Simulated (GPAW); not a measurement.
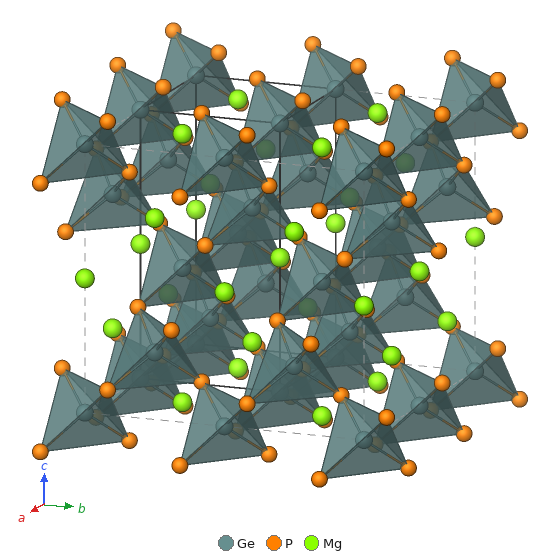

Polyhedra are drawn about Ge (bonds: Ge–P below 2.6 Å); other atoms are plain spheres.

System MgGeP2 (space group I-42d, No. 122); source of the atomic positions: a cell listed in the Materials Project, as set up for an electronic-structure calculation.

What figure surrounds each Ge atom, and what does it share with the other drawn polyhedra?

Answer. Ge: GeP4 tetrahedron, sharing corners with four neighbours.

What is the connectivity of the polyhedra: isolated, groups, chains, layers or framework?

Answer. They form a three-dimensional framework of corner-sharing tetrahedra.

How far apart are the centres of linked polyhedra?

Answer. Centre to centre across a shared corner: 3.92 Å.

The PBE single point behind this (8 atoms in its input) needed 18 min of wall time on one thread of AMD EPYC (Zen 3). The host was shared with other jobs, which can slow a run.
